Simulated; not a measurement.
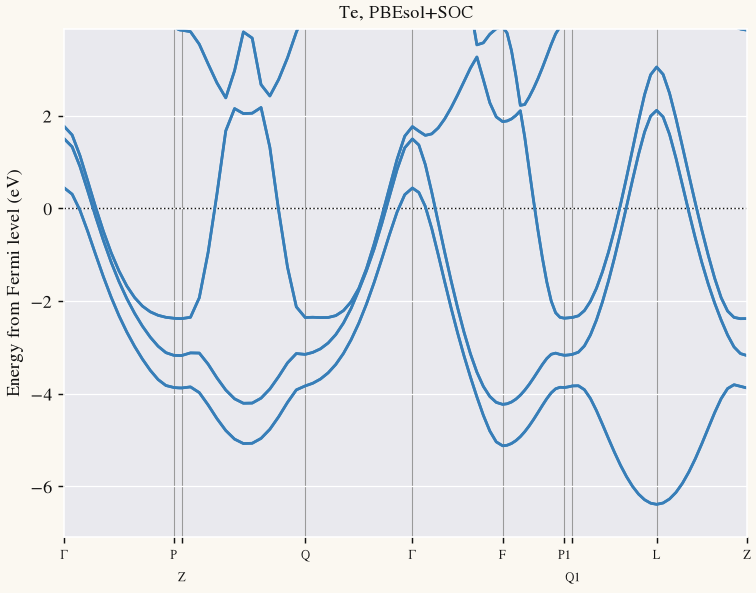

Band structure. Energies are counted from the Fermi level. The path runs straight from each named point to the next.

**Which Bravais lattice do the labels of the path belong to?**

A rhombohedral lattice: the path Γ–P–Z–Q–Γ–F–P1–Q1–L–Z runs through the special points of its Brillouin zone.

System: Te, space group R-3m (No. 166), 1 atom in the primitive cell.

```
Te
1.0
     2.30590    1.33131    1.69095
    -2.30590    1.33131    1.69095
     0.00000   -2.66263    1.69095
Te
1
Direct
  0.50000 0.50000 0.50000
```

PBEsol, built-in PAW, spin-orbit coupling, no magnetisation, 9×9×9 k mesh, 420 eV cutoff, Fermi-Dirac smearing of 0.05 eV.

**Metal, semiconductor or insulator?**

A metal: 6 spinor bands cross the Fermi level along this path (the two partners of a degenerate pair count as two).

**Which levels at Z lie nearest to the Fermi level?**

At Z the nearest levels lie 2.38 eV below and 3.85 eV above the Fermi level.

**On which lines of the path do bands cross the Fermi level?**

Bands cross the Fermi level on Γ–P, Z–Q, Q–Γ, Γ–F, F–P1, Q1–L and L–Z, and not on P–Z and P1–Q1.

The PAW data sets were made with another functional. This isn't the form of Te at room conditions, which is trigonal, of chains. In reduced coordinates of the cell that was run, P is (0.468, −0.532, 0.468), Z is (0.5, −0.5, 0.5), Q is (0.436, 0.436, 0.436), F is (0.5, −0.5, 0), P1 is (0.532, −0.468, −0.468), Q1 is (0.564, −0.436, −0.436) and L is (0.5, 0, 0).

The PBEsol band structure with spin-orbit coupling behind this needed 13 s of wall time on 2 threads of Arm Neoverse V1, with a peak memory of 0.43 GiB. The command was `dft run input.yaml --threads 2 --pin off --max-ram 5632MiB --backend cpu --events-out ev --progress --plain --runs-dir out`. The host was shared, so the time is rough. The program was a development build.
